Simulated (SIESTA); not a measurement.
# TiO$_{2}$: 6 runs along one coordinate

System: TiO$_{2}$ (P2₁/c, 12 atoms in the cell).
Method: Kohn-Sham DFT of a periodic cell, PBEsol, PseudoDojo 0.4 standard, converted to PSML, no spin polarisation (SIESTA 5.4.2).

The 6 runs differ only in the geometry, by an even scaling of the cell at fixed fractional positions. The structure derives from a Materials Project entry.

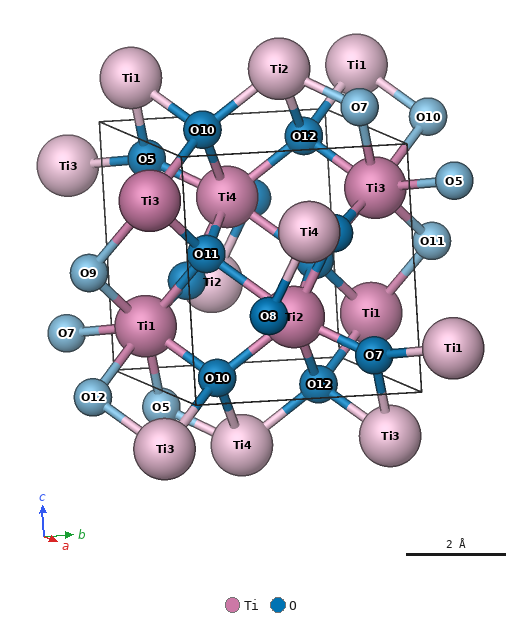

Figure 1. The structure of run 4 (ball-and-stick view of the cell of the calculation, seen slightly off an axis; neighbours outside the cell are drawn fainter; atoms are numbered from 1 in the order of the input). An atom can appear more than once, as a periodic image.

## Input of run 4
```
SystemName                      TiO2
SystemLabel                     TiO2
NumberOfSpecies                 2
NumberOfAtoms                   12
%block ChemicalSpeciesLabel
  1  22 Ti
  2   8 O
%endblock ChemicalSpeciesLabel

LatticeConstant                 1.0 Ang
%block LatticeVectors
     4.8126997814     0.0000000000     0.0000000000
     0.0000000000     4.8718844600     0.0000000000
    -0.8628854487     0.0000000000     4.9665942755
%endblock LatticeVectors
AtomicCoordinatesFormat         Fractional
%block AtomicCoordinatesAndAtomicSpecies
     0.2774352600     0.0528083600     0.2131482700  1  Ti
     0.7225647400     0.5528083600     0.2868517300  1  Ti
     0.7225647400     0.9471916400     0.7868517300  1  Ti
     0.2774352600     0.4471916400     0.7131482700  1  Ti
     0.0638382200     0.1769655200     0.8515567400  2  O
     0.9361617800     0.6769655200     0.6484432600  2  O
     0.9361617800     0.8230344800     0.1484432600  2  O
     0.0638382200     0.3230344800     0.3515567400  2  O
     0.4453609900     0.7576317400     0.4667718600  2  O
     0.5546390100     0.2576317400     0.0332281400  2  O
     0.5546390100     0.2423682600     0.5332281400  2  O
     0.4453609900     0.7423682600     0.9667718600  2  O
%endblock AtomicCoordinatesAndAtomicSpecies

%block kgrid.MonkhorstPack
    4   0   0  0.0
    0   4   0  0.0
    0   0   4  0.0
%endblock kgrid.MonkhorstPack
XC.Functional                   GGA
XC.Authors                      PBEsol
PAO.BasisSize                   DZP
PAO.EnergyShift                 0.003 Ry
Mesh.Cutoff                     800 Ry
OccupationFunction              FD
ElectronicTemperature           0.05 eV
MaxSCFIterations                120
SCF.MustConverge                false
SCF.Mixer.Method                Pulay
SCF.Mixer.Weight                0.25
SCF.Mixer.History               8
SCF.DM.Tolerance                5.0e-05
SCF.H.Tolerance                 1.0e-03 eV
WriteForces                     true
Charge.Mulliken                 end
%block PAO.Basis
  Ti 5
  n=3 0 2
    3.151 0.000
  n=4 0 2
    8.703 0.000
  n=3 1 2
    3.568 0.000
  n=4 1 1
    8.703
  n=3 2 2
    6.267 0.000
%endblock PAO.Basis
```

Command:
```bash
siesta TiO2.fdf > TiO2.out 2>&1
```

Lattice vectors (Å) and fractional positions of run 4:
```
   4.812700    0.000000    0.000000
   0.000000    4.871884    0.000000
  -0.862885    0.000000    4.966594
Ti  0.277435  0.052808  0.213148
Ti  0.722565  0.552808  0.286852
Ti  0.722565  0.947192  0.786852
Ti  0.277435  0.447192  0.713148
O   0.063838  0.176966  0.851557
O   0.936162  0.676966  0.648443
O   0.936162  0.823034  0.148443
O   0.063838  0.323034  0.351557
O   0.445361  0.757632  0.466772
O   0.554639  0.257632  0.033228
O   0.554639  0.242368  0.533228
O   0.445361  0.742368  0.966772
```

Run 2 differs from it as follows:
```diff
-     4.8126997814     0.0000000000     0.0000000000
-     0.0000000000     4.8718844600     0.0000000000
-    -0.8628854487     0.0000000000     4.9665942755
+     4.7476553244     0.0000000000     0.0000000000
+     0.0000000000     4.8060401120     0.0000000000
+    -0.8512234049     0.0000000000     4.8994699082
```

## Results, with one run withheld

```tsv
run	volume per atom (Å³)	free energy per atom, from the lowest run given (meV)	pressure (GPa)	gap on the mesh (eV)
1	9.122	29.81	17.79	2.31
2	9.316	?	?	?
3	9.510	2.73	5.03	2.22
4	9.704	0.00	−0.43	2.17
5	9.898	3.53	−5.30	2.11
6	10.092	12.67	−9.70	2.06
```

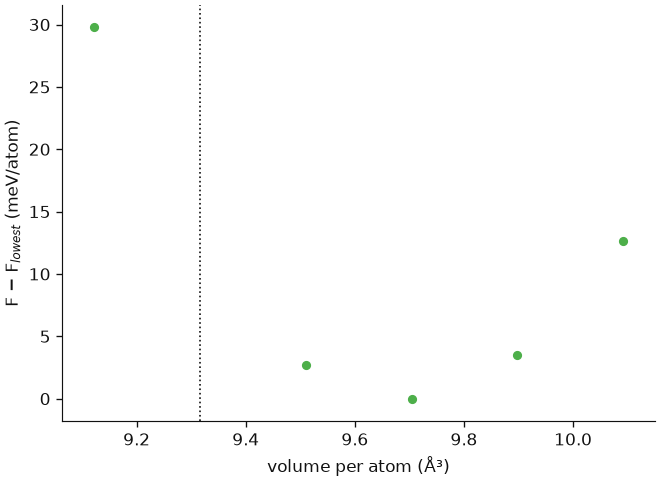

Figure 2. Free energy per atom of the runs given; the dotted line marks run 2.

What should run 2 give?

A cubic polynomial in V^(−2/3) (the Birch–Murnaghan form), fitted to the 5 runs given, misses them by under 0.01 meV per atom. With x = V^(−2/3) − 0.22054 Å⁻², it reads F = 0.073637 + 364.17 x + 3.6523e+05 x² + 2.4985e+05 x³ (meV per atom). At run 2 it gives 12.40 meV per atom, and the run itself gives 12.40. The slope of the fit gives a pressure −dF/dV of 11.07 GPa there, and the run prints 11.06 GPa. The fit has its minimum at 9.688 Å³ per atom, where V d²F/dV² gives 260 GPa. Cell shape and fractional positions are held, so this is the stiffness under even scaling; the relaxed bulk modulus wasn't computed. The gap on the mesh goes, without turning, from 2.31 eV in run 1 to 2.06 eV in run 6; run 2 has 2.27 eV. These are gaps of this functional on this mesh, which can miss the band edges; they aren't the measured gap.

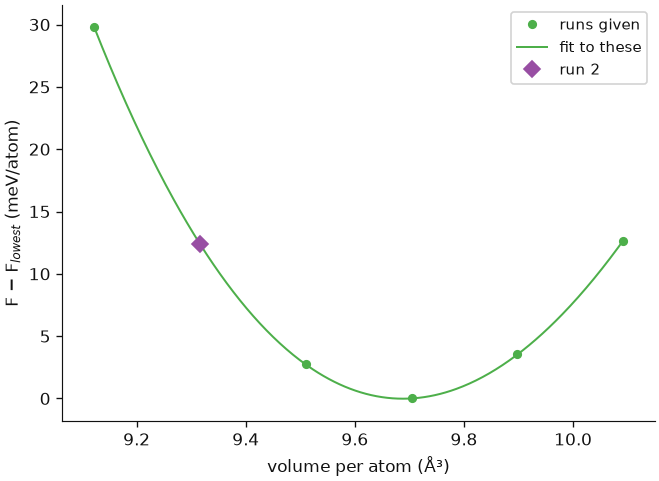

Figure 3. The fit and the withheld run.

## Some lines of the output (run 2)
```
[...]
outcell: Cell volume (Ang**3)        :    111.7933
stepf: Fermi-Dirac step function
siesta: Etot    =    -10017.496709
siesta: FreeEng =    -10017.496709
        iscf     Eharris(eV)        E_KS(eV)     FreeEng(eV)     dDmax    Ef(eV) dHmax(eV)
siesta: E_KS(eV) =           -10059.7298
siesta: E_KS - E_eggbox =    -10059.7298
siesta: Etot    =    -10059.729808
siesta: FreeEng =    -10059.729808
siesta:         Fermi =      -7.232896
siesta: Cell volume =        111.793272 Ang**3
    Orbital volume contribution        =           8.251733 eV
```

Notes: Points of doubt noted for this run: mulliken charges of long orbitals. With a small basis of atomic orbitals these values can differ much from converged plane-wave results.

Run times: 6 timed runs behind this (PBEsol single point; inputs of 12 atoms) took 3.6 to 3.9 min of wall time each (median 3.7 min), on one thread of Arm Neoverse V2. The hosts were shared with other jobs.
